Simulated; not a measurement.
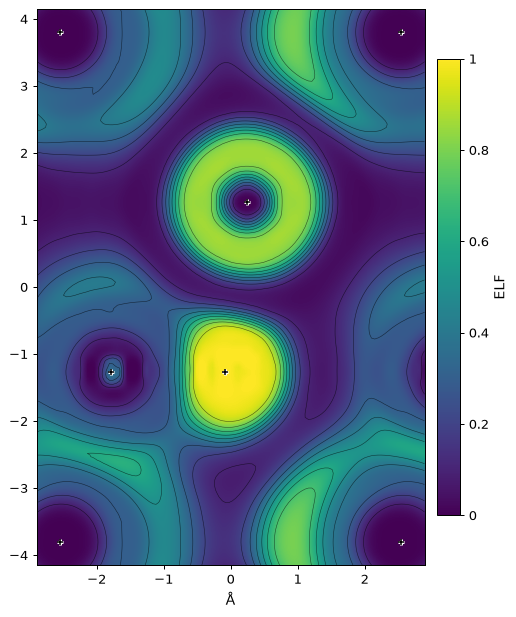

The electron localisation function on a plane through atoms (crosses mark nuclei in the plane).

The calculation used Kohn-Sham DFT of a periodic cell, PBE, built-in PAW.

Candidates:
A. Co, a = 2.52 Å, b = 2.52 Å, c = 4.12 Å, α = 90.00°, β = 90.00°, γ = 120.00°. Space group P-3m1; a cell that goes back to a database of computed crystals (as listed there, or changed since), not necessarily the ambient phase; not relaxed (largest force 0.4 eV/Å); computed pressure about −7 GPa in this cell; spin-polarised.
B. VSe$_{2}$, a = 3.31 Å, b = 3.31 Å, c = 6.05 Å, α = 90.00°, β = 90.00°, γ = 120.00°. Space group P-3m1; not relaxed (largest force 0.9 eV/Å); computed pressure about 7 GPa in this cell; spin-polarised.
C. SrGaSnH, a = 4.39 Å, b = 4.39 Å, c = 5.09 Å, α = 90.00°, β = 90.00°, γ = 120.00°. Space group P3m1; computed pressure about 3 GPa in this cell.

Which system is this?

Candidate C: SrGaSnH on the (110) plane of the conventional cell, which holds Sn, Sr, Ga and H. Ga–H (1.71 Å): the ELF climbs to about 1 towards the hydrogen. Sr–H (2.56 Å): the ELF climbs to about 1 towards the hydrogen (an ionic contact to a hydride ion).

Timing: 3 timed runs behind this (PBE single point; inputs of 2 to 4 atoms) needed 8.3 to 12 s of wall time each, on 1 to 2 threads of Intel Xeon at 2.3 GHz or Intel Xeon at 2.7 GHz. The hosts were shared with other jobs. The program was a development build.
